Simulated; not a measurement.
# NaTiO2 (R-3m): reference runs

Aim: a first look at NaTiO2 with PBE, on the cell as given and on a disturbed one.

Program: an electronic-structure code. These are calculated values, not measurements. Logs are shortened: lines on timing, memory, paths and dates and some standing lists are left out, and cuts for length are marked.

## (1) Starting point

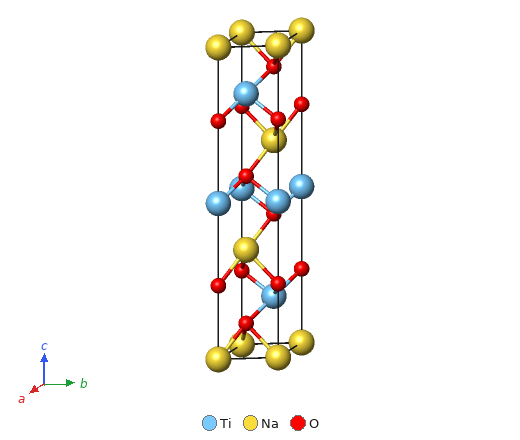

The structure, seen slightly off an axis (titanium blue, sodium yellow, oxygen red).

The cell comes from a database or a generator and needn't be the stable form of this composition.

## (2) Single point, PBE

input.yaml reads:

```yaml
crystal:
  lattice:
    - [1.50659145, 0.8698309792, 5.3990454898]
    - [-1.50659145, 0.8698309792, 5.3990454898]
    - [0.0, -1.7396619584, 5.3990454898]
  atoms:
    - { symbol: Ti, position: [0.5, 0.5, 0.5] }
    - { symbol: Na, position: [0.0, 0.0, 0.0] }
    - { symbol: O, position: [0.23619639, 0.23619639, 0.23619639] }
    - { symbol: O, position: [0.76380361, 0.76380361, 0.76380361] }
kpoints:
  mp_grid: { grid: [10, 10, 10] }
scf:
  occupations: { method: fermi_dirac, width: 0.05 }
hamiltonian:
  xc: pbe
  pseudopotentials: { kind: all_electron, lapw: { basis_error: 0.001 } }
output:
  forces: true
  stress: true
  eigenvalues: true
  populations: true
```

Potentials or basis: all-electron LAPW, scalar-relativistic.

The run is started by

```console
> dft run input.yaml --threads 2 --pin off --max-ram 6144MiB --backend cpu --events-out ev --progress --plain --runs-dir out
```

The log of the run:

```text
Warning: RAYON_NUM_THREADS=2 ignored (pool sized by the plan → 2); use --threads N
Ti: projections on atomic orbitals take those of the free atom 1s2 2s2 2p6 3s2 3p6 3d2 4s2, of charge +0.00 (hamiltonian.pseudopotentials.projection_atoms)
Na: projections on atomic orbitals take those of the free atom 1s2 2s2 2p6 3s1, of charge +0.00 (hamiltonian.pseudopotentials.projection_atoms)
O: projections on atomic orbitals take those of the free atom 1s2 2s2 2p4, of charge +0.00 (hamiltonian.pseudopotentials.projection_atoms)
LAPW: plane waves up to 9.808 Å⁻¹, error target 1.0e-3 eV per atom; small_component_spin mean_spin; O in spheres of 0.958 Å, 8 of its electrons in bands, Dirac shells []; Na in spheres of 1.114 Å, 9 of its electrons in bands, Dirac shells []; Ti in spheres of 1.114 Å, 20 of its electrons in bands, Dirac shells [] (how accurate: hamiltonian.pseudopotentials.lapw.basis_error, Limitations)
Engine: dft, aarch64-unknown-linux-gnu
Pseudopotentials: kind: all_electron
Pseudopotential: Ti, LAPW, valence charge 20, lapw/all_electron/scalar/gaussian/Ti, Koelling and Harmon's equation, gaussian nucleus
Pseudopotential: Na, LAPW, valence charge 9, lapw/all_electron/scalar/gaussian/Na, Koelling and Harmon's equation, gaussian nucleus
Pseudopotential: O, LAPW, valence charge 8, lapw/all_electron/scalar/gaussian/O, Koelling and Harmon's equation, gaussian nucleus
Functional definition: PBE
  parameter kappa = 0.804
  parameter beta = 0.06672455060314922
  exchange = pbe_x(kappa = kappa, mu = beta*pi^2/3)
  correlation = pbe_c(beta = beta)
Crystal: 4 atoms, lattice volume = 42.452 Å³
Basis set: ecut = 366.540351747541 eV, 683 PW (Γ), FFT grids on a1−a3, a2−a3, a3, exchange–correlation at level 2
Bands: 27, of which v1, the nominal top of the filled ones, is band 23 counted from 1 (22 counted from 0)
Symmetry: 12 space group operations
Space group: R-3m (ITA 166), of the structure as read, at distance tolerance 3.5e-5 Å
k-points: 116 of 1000
Non-local potential: Ti, projectors of the file, none
Non-local potential: Na, projectors of the file, none
Non-local potential: O, projectors of the file, none
Initial density: superposition of atomic densities (chi_scale 0.1, normalization cell, long waves kept (reshape's long-wave potential 0.08 eV rms))
Initial wavefunctions: plane waves of lowest kinetic energy (no species holds an atomic orbital)
Functional: x = pbe(κ = 0.804, μ = 0.2195149727645171), c = pbe(β = 0.06672455060314922)
iter 1 solved again at ethr=1.59e-2 eV; its pass at ethr=1.00e-1 eV (dr2=7.15e0 eV) is discarded
SCF iter   1: F=—  HF=-31758.666426 eV  |F-HF|=—  |Δ(HF+E_count)|=         —  Δρ=1.20e-1  dr2=7.15e0  ethr=1.59e-2  ⟨swp⟩=2.0  Hψ=19895  notcnv=0
preconditioner: auto → Kerker (q_TF=auto, 2.755 Å⁻¹)  [metal: Δε(μ)=0.010 eV  Ē_g=16.205 eV  σ=0.050 eV  W_gap=0.05  n_scr=16 (ndim 8)  ℏωp=27.3 eV  f_vac=0.000  D(μ)=2.58/eV (n_scr^D=28)]
SCF iter   2: F=—  HF=-31755.645751 eV  |F-HF|=—  |Δ(HF+E_count)|=    3.02e0  Δρ=3.55e-2  dr2=1.22e0  ethr=1.59e-2  ⟨swp⟩=3.0  Hψ=9974  notcnv=0
SCF iter   3: F=—  HF=-31755.159720 eV  |F-HF|=—  |Δ(HF+E_count)|=   4.86e-1  Δρ=3.86e-2  dr2=9.27e-1  ethr=2.72e-3  ⟨swp⟩=3.0  Hψ=10447  notcnv=0
SCF iter   4: F=—  HF=-31755.093893 eV  |F-HF|=—  |Δ(HF+E_count)|=         —  Δρ=1.49e-2  dr2=3.34e-1  ethr=2.06e-3  ⟨swp⟩=2.6  Hψ=9504  notcnv=0
the basis was enlarged: its passes take 446.9 KiB over the memory plan, 2 of 2 planned eigensolver slots
SCF iter   5: F=—  HF=-31755.041318 eV  |F-HF|=—  |Δ(HF+E_count)|=   5.26e-2  Δρ=1.64e-2  dr2=2.42e-1  ethr=7.41e-4  ⟨swp⟩=2.0  Hψ=9810  notcnv=0
iter 6 solved again at ethr=4.59e-5 eV; its pass at ethr=5.38e-4 eV (dr2=2.07e-2 eV) is discarded
SCF iter   6: F=—  HF=-31754.973384 eV  |F-HF|=—  |Δ(HF+E_count)|=   6.79e-2  Δρ=3.10e-3  dr2=2.06e-2  ethr=4.59e-5  ⟨swp⟩=2.0  Hψ=16252  notcnv=0
SCF iter   7: F=—  HF=-31754.969724 eV  |F-HF|=—  |Δ(HF+E_count)|=   3.66e-3  Δρ=3.19e-3  dr2=1.05e-2  ethr=4.57e-5  ⟨swp⟩=2.5  Hψ=9747  notcnv=0
SCF iter   8: F=—  HF=-31754.968120 eV  |F-HF|=—  |Δ(HF+E_count)|=   1.60e-3  Δρ=1.88e-3  dr2=2.81e-3  ethr=2.34e-5  ⟨swp⟩=2.0  Hψ=9546  notcnv=0
SCF iter   9: F=—  HF=-31754.967427 eV  |F-HF|=—  |Δ(HF+E_count)|=   6.93e-4  Δρ=9.73e-4  dr2=7.14e-4  ethr=6.24e-6  ⟨swp⟩=2.0  Hψ=9652  notcnv=0
SCF iter  10: F=—  HF=-31754.967189 eV  |F-HF|=—  |Δ(HF+E_count)|=   2.37e-4  Δρ=1.03e-4  dr2=6.63e-6  ethr=1.59e-6  ⟨swp⟩=2.8  Hψ=9770  notcnv=0
SCF iter  11: F=—  HF=-31754.967175 eV  |F-HF|=—  |Δ(HF+E_count)|=   1.41e-5  Δρ=2.67e-5  dr2=3.43e-7  ethr=1.47e-8  ⟨swp⟩=3.0  Hψ=10091  notcnv=0
SCF iter  12: F=-31754.967175 eV  HF=-31754.967175 eV  |F-HF|=1.81e-8  |Δ(HF+E_count)|=   4.36e-8  Δρ=7.02e-6  dr2=2.62e-8  ethr=7.62e-10  ⟨swp⟩=3.0  Hψ=10449  notcnv=0
SCF 1 converged in 12 iterations: F = -31754.967175 eV  dr2 = 2.62e-8
SCF converged after 12 iterations
Free energy (F): -31754.967175 eV
Harris-Foulkes:  -31754.967175 eV  (|F-HF|=1.81e-8)
Internal energy: -31754.947188 eV  (E = F + TS)
E sigma→0 (E₀):  -31754.957182 eV
Entropy (-TS):   -0.019988 eV (-4.997 meV/atom)
Fermi energy:    11.915976 eV
--- Per-component energies (eV) ---
  E_band       = -5923.023672
  E_kinetic    = 31976.549454
  E_xc         = -2007.871916
  E_electrostatic = -61723.624726  (all electrons and nuclei)
  E_smearing   = -0.019988  (= −TS)
  E_closure    = 0.000000  (closes the sum)
  E_atoms      = -31727.198425  (free atoms, spherical and without spin; not in F)
  Σ components = -31754.967175   (vs F -31754.967175, Δ=0.00e0)
  Basis errors (estimates in eV, not in F): energy 3.2e-4 per atom: plane waves 2.7e-4 (1.5e-4 summed), levels above the bands 4.3e-28, relativity 5.3e-8, radial functions 5.0e-5, core shells 4.0e-11; eigenvalues (radial functions only) 3.6e-6; not estimated: angular momenta, meshes, grids; target (lapw.basis_error) 1.0e-3; muffin-tin radii O 0.958 Å, Na 1.114 Å, Ti 1.114 Å
--- Forces (eV/Å), atoms counted from 1 ---
  atom   1  Ti     0.00000000     0.00000000     0.00000000
  atom   2  Na    -0.00000000     0.00000000     0.00000000
  atom   3  O     -0.00000000     0.00000000     0.19822565
  atom   4  O      0.00000000    -0.00000000    -0.19822565
  max |Σ_I F_I| component: 2.14e-30 eV/Å
--- Stress (GPa, compression-positive) ---
       -0.147558       0.000000      -0.000000
        0.000000      -0.147558       0.000000
       -0.000000       0.000000       6.072499
  P = ⅓ Tr σ = 1.9258 GPa (19.258 kbar)
--- Band table (eV; the first three rows and the last of 116) ---
  k-point 0: bands = ["-520.7982", "-495.4122", "-495.4122", "-428.0724", "-428.0724", "-428.0281", "-46.4572", "-40.7390", "-22.7280", "-22.5553", "-22.5553", "-12.7293", "-12.5845", "-12.5845", "-8.6475", "-7.3626", "4.2072", "5.9915", "5.9915", "7.6846", "8.1309", "8.1309", "12.0645", "12.0645", "12.6884", "13.9267", "14.8939"]
  k-point 1: bands = ["-520.7982", "-495.4122", "-495.4122", "-428.0724", "-428.0724", "-428.0281", "-46.4513", "-40.7369", "-22.7160", "-22.6044", "-22.5649", "-12.7203", "-12.6116", "-12.5893", "-8.5367", "-7.3984", "4.3729", "5.7995", "6.0452", "7.6371", "7.8020", "7.9839", "12.0471", "12.2328", "12.7245", "14.2715", "14.7946"]
  k-point 2: bands = ["-520.7982", "-495.4122", "-495.4122", "-428.0724", "-428.0724", "-428.0281", "-46.4358", "-40.7311", "-22.7330", "-22.6827", "-22.5899", "-12.6978", "-12.6789", "-12.6019", "-8.2548", "-7.4809", "4.7863", "5.5102", "6.1659", "6.5946", "7.6750", "7.8582", "11.9147", "12.6056", "12.8851", "14.2444", "14.9410"]
  k-point 115: bands = ["-520.7982", "-495.4122", "-495.4122", "-428.0724", "-428.0724", "-428.0281", "-46.4572", "-40.7391", "-22.7271", "-22.5553", "-22.5553", "-12.7542", "-12.5845", "-12.5845", "-8.4140", "-7.6031", "4.9709", "6.0292", "6.0292", "6.4523", "8.0615", "8.0615", "12.0770", "12.0770", "12.7390", "14.9392", "14.9392"]
--- Löwdin populations: 4 sites ---
  site symbol       q [e]
     0     Ti     20.9018
     1     Na     10.2609
     2      O      8.8589
     3      O      8.8589
  spilling = 0.002436 (of n_electrons = 49.000000)
```

It took 35 s on 2 threads of Arm Neoverse V2, shared host; peak memory 0.78 GiB.

What came out:

- Free energy: -31754.9672 eV
- Pressure: 1.9 GPa
- Largest force: 0.198 eV/Å
- Band gap on the k mesh: none (metal or under the smearing width)
- Loewdin charges: Ti +1.10; Na +0.74; O -0.86 e

Forces in eV/Å, atoms in the order of the input:
```
Ti   0.000  0.000  0.000
Na   0.000  0.000  0.000
O    0.000  0.000  0.198
O    0.000  0.000 -0.198
```

Levels at points of the mesh, in eV from the Fermi level:
```
              k point  band 19  band 20  band 21  band 22  band 23  band 24  band 25  band 26  band 27
   (0.00, 0.00, 0.00)    -5.92    -4.23    -3.79    -3.79     0.15     0.15     0.77     2.01     2.98
  (0.00, 0.00, -0.50)    -5.88    -5.70    -4.98    -4.57    -0.48     1.40     1.46     3.09     3.29
 (0.00, -0.50, -0.50)    -5.70    -5.58    -4.73    -4.58    -0.74     1.40     1.48     3.27     3.31
(-0.50, -0.50, -0.50)    -5.89    -5.46    -3.85    -3.85     0.16     0.16     0.82     3.02     3.02
```

Caveat: an odd number of electrons without spin polarisation forces a metal; a magnetic or distorted state may lie lower; semilocal functionals often make such compounds metallic where correlation or magnetic order opens a gap, which also shifts bond lengths.

## (3) Single point, PBE (atoms moved at random, drawn with an rms of 0.05 Å)

Changes to input.yaml since step 2:

```diff
@@ -6,6 +6,6 @@
   atoms:
-    - { symbol: Ti, position: [0.5, 0.5, 0.5] }
-    - { symbol: Na, position: [0.0, 0.0, 0.0] }
-    - { symbol: O, position: [0.23619639, 0.23619639, 0.23619639] }
-    - { symbol: O, position: [0.76380361, 0.76380361, 0.76380361] }
+    - { symbol: Ti, position: [0.509763, 0.48211, 0.516636] }
+    - { symbol: Na, position: [-0.014916, 0.015506, 0.001729] }
+    - { symbol: O, position: [0.234205, 0.228978, 0.254419] }
+    - { symbol: O, position: [0.780379, 0.749088, 0.765558] }
 kpoints:
```

Potentials or basis: all-electron LAPW, scalar-relativistic.

The run is started by

```console
> dft run input.yaml --threads 2 --pin off --max-ram 6144MiB --backend cpu --events-out ev --progress --plain --runs-dir out
```

The log of the run:

```text
Warning: RAYON_NUM_THREADS=2 ignored (pool sized by the plan → 2); use --threads N
Ti: projections on atomic orbitals take those of the free atom 1s2 2s2 2p6 3s2 3p6 3d2 4s2, of charge +0.00 (hamiltonian.pseudopotentials.projection_atoms)
Na: projections on atomic orbitals take those of the free atom 1s2 2s2 2p6 3s1, of charge +0.00 (hamiltonian.pseudopotentials.projection_atoms)
O: projections on atomic orbitals take those of the free atom 1s2 2s2 2p4, of charge +0.00 (hamiltonian.pseudopotentials.projection_atoms)
LAPW: plane waves up to 9.915 Å⁻¹, error target 1.0e-3 eV per atom; small_component_spin mean_spin; O in spheres of 0.948 Å, 8 of its electrons in bands, Dirac shells []; Na in spheres of 1.100 Å, 9 of its electrons in bands, Dirac shells []; Ti in spheres of 1.100 Å, 20 of its electrons in bands, Dirac shells [] (how accurate: hamiltonian.pseudopotentials.lapw.basis_error, Limitations)
Engine: dft, aarch64-unknown-linux-gnu
Pseudopotentials: kind: all_electron
[... 69 lines left out ...]
  k-point 1: bands = ["-520.8709", "-495.4768", "-495.3867", "-428.1504", "-428.1392", "-428.1031", "-46.5103", "-40.6794", "-22.7762", "-22.6513", "-22.6230", "-12.6719", "-12.5531", "-12.5335", "-8.5295", "-7.4021", "4.3712", "5.8555", "6.0666", "7.6381", "7.8061", "7.9809", "12.0114", "12.1607", "12.6206", "14.2981", "14.6192"]
  k-point 2: bands = ["-520.8709", "-495.4768", "-495.3867", "-428.1504", "-428.1392", "-428.1031", "-46.4950", "-40.6736", "-22.7864", "-22.7332", "-22.6486", "-12.6480", "-12.6222", "-12.5462", "-8.2578", "-7.4724", "4.7736", "5.5504", "6.1661", "6.6107", "7.6823", "7.8429", "11.8749", "12.5210", "12.7987", "14.1778", "14.8956"]
  k-point 503: bands = ["-520.8709", "-495.4768", "-495.3867", "-428.1504", "-428.1392", "-428.1031", "-46.5161", "-40.6816", "-22.7859", "-22.6188", "-22.5992", "-12.7070", "-12.5291", "-12.5247", "-8.3930", "-7.6211", "4.9777", "6.0440", "6.1048", "6.4521", "8.0468", "8.0680", "11.9858", "12.0710", "12.6403", "14.7192", "14.8899"]
--- Löwdin populations: 4 sites ---
  site symbol       q [e]
     0     Ti     20.9008
     1     Na     10.2599
     2      O      8.8606
     3      O      8.8591
  spilling = 0.002441 (of n_electrons = 49.000000)
```

populations.tsv:

```text
# site	symbol	l	j	q
# orbitals = lowdin
# n_electrons = 49.000000
# spilling = 0.002441
# projection_atom_Ti: 1s2 2s2 2p6 3s2 3p6 3d2 4s2
# projection_atom_Na: 1s2 2s2 2p6 3s1
# projection_atom_O: 1s2 2s2 2p4
0	Ti	0_1S	-	1.999974
0	Ti	0_2S	-	1.998520
0	Ti	0_3S	-	1.959448
0	Ti	0_4S	-	0.409255
0	Ti	1_2P	-	5.999978
0	Ti	1_3P	-	5.992579
0	Ti	2_3D	-	2.540996
1	Na	0_1S	-	1.999781
1	Na	0_2S	-	1.975883
1	Na	0_3S	-	0.290045
1	Na	1_2P	-	5.994175
2	O	0_1S	-	1.998339
2	O	0_2S	-	1.776048
2	O	1_2P	-	5.086215
3	O	0_1S	-	1.998391
3	O	0_2S	-	1.780523
3	O	1_2P	-	5.080228
```

Run time: 4.8 min. Hardware: 2 threads of Arm Neoverse V2, shared host; peak memory 1.9 GiB.

Results:

* Free energy: -31754.9492 eV
* Pressure: 1.2 GPa
* Largest force: 0.455 eV/Å
* Band gap on the k mesh: none (metal or under the smearing width)
* Loewdin charges: Ti +1.10; Na +0.74; O -0.86 e

Forces in eV/Å, atoms in the order of the input:
```
Ti  -0.137  0.109 -0.419
Na   0.203 -0.071  0.200
O    0.100  0.105  0.026
O   -0.166 -0.143  0.193
```

Caveat: an odd number of electrons without spin polarisation forces a metal; a magnetic or distorted state may lie lower; semilocal functionals often make such compounds metallic where correlation or magnetic order opens a gap, which also shifts bond lengths.
